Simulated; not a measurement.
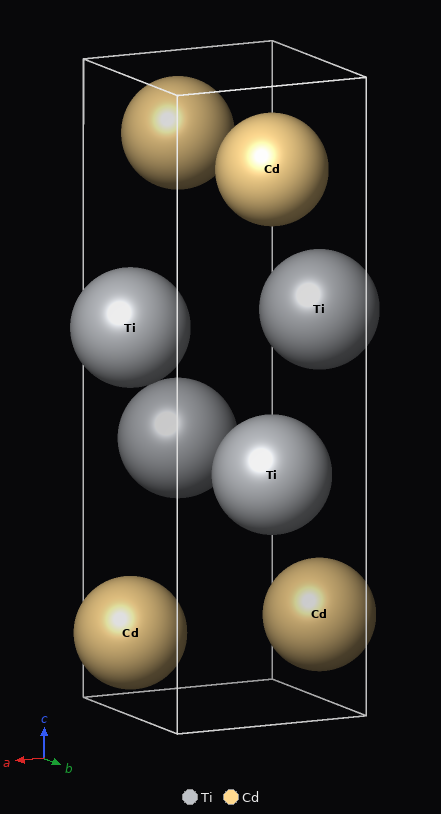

Spheres-only representation of a periodic structure, projected from a general direction. The conventional unit cell is outlined; an atom on or near a face, edge or corner is repeated at each equivalent position. Cell: a = 2.904 Å, b = 2.904 Å, c = 8.954 Å, α = 90.00°, β = 90.00°, γ = 90.00°.

Give a description of the structure.

- The solid is TiCd.
- The atoms follow space group P4/nmm (No. 129); the Bravais lattice is primitive tetragonal.
- With Z = 2, the cell contains 2 Ti, 2 Cd.
- Each Ti atom is coordinated by eight Ti and four Cd in a distorted cuboctahedral arrangement (about 2.8 to 2.9 Å to Ti, 3.1 Å to Cd). The Cd atoms are each bonded to eight Cd and four Ti in a distorted cuboctahedral arrangement (about 2.9 to 3.1 Å to Cd, 3.1 Å to Ti).

The starting point was a structure as deposited in the Crystallography Open Database. Earlier steps of the study may have refined or changed the cell and positions. A calculation with the program used it as input.

Cost: the run behind this (4 atoms in its input) took 24 s of wall time on one thread (processor not recorded). The program was a development build.
